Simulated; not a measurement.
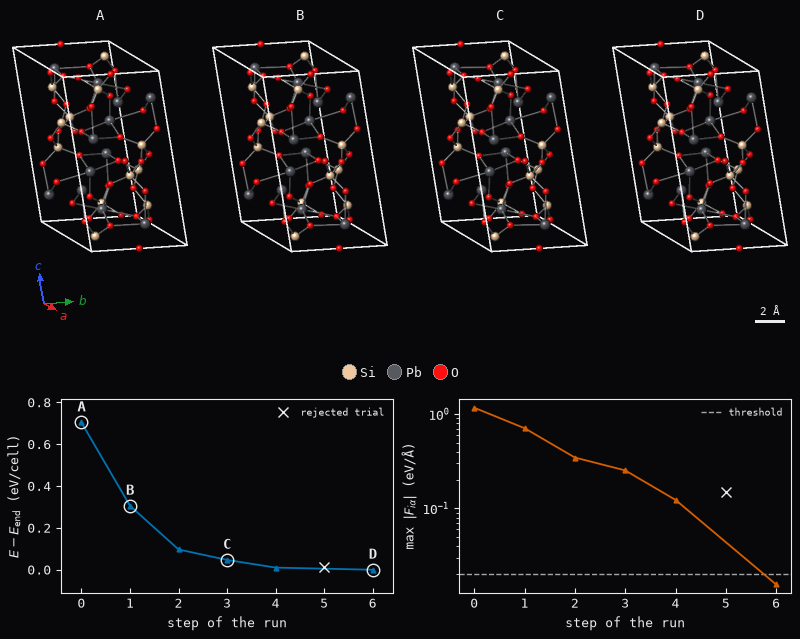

Frames of a relaxation of a crystal of SiPbO$_{3}$ (set up in P2/c), marked on the history of the run. The picture is a ball-and-stick view of the cell of the calculation, seen slightly off an axis.

Computed with DFT, PBE, plane-wave PAW, default files, scalar-relativistic. Set-up: plane-wave cutoff 420 eV; k-point mesh 2 × 3 × 2; occupations fermi dirac; smearing width 0.02 eV; no spin polarisation; atoms relaxed in a fixed cell; force threshold 0.02 eV/Å; at most 60 steps.

> Describe the path.

The largest moves, 0.13 Å, are those of O atoms. Largest moves by element: O 0.13 Å, Pb 0.07 Å, Si 0.04 Å. The cell stays as it was. Some distances before and after: O–Pb 2.229 → 2.299 Å, O–Pb 2.605 → 2.541 Å, O–Pb 2.307 → 2.368 Å, O–Pb 2.276 → 2.332 Å. Bond angles that change, for instance: Si–O–Si 152.6° → 145.6°, O–Si–O 106.2° → 101.6°, O–Si–O 114.9° → 118.2°. The space group stays P2/c (No. 13). After 5 accepted moves (6 points after the start) the energy has fallen by 0.704 eV per cell of the calculation. Largest force component: 1.2 eV/Å at the start, 0.016 eV/Å at the end. The line search rejected the trial step at point 5 of the run, counted from 0. From step 0 to 1: Pb atoms move most (0.06 Å), energy −0.398 eV per cell of the calculation. From step 1 to 3: O atoms move most (0.06 Å), energy −0.259 eV per cell of the calculation. From step 3 to 6: O atoms move most (0.06 Å), energy −47.0 meV per cell of the calculation.

```csv
step,"E − E(0), meV/atom","largest force component, eV/Å",note
0,0.00,1.1702,
1,-6.64,0.7101,
2,-10.12,0.3468,
3,-10.96,0.2534,
4,-11.57,0.1233,
5,-11.50,0.1512,rejected
6,-11.74,0.0156,
```

Timing: the run behind this (60 atoms in its input) took 2.7 min of wall time on 4 threads of Intel Xeon Platinum 8488C (Sapphire Rapids). The command was `dft run input.yaml --threads 4 --pin off --max-ram 8192MiB --backend cpu --events-out ev --progress --plain --runs-dir out`. The host was shared, and the program was a development build.
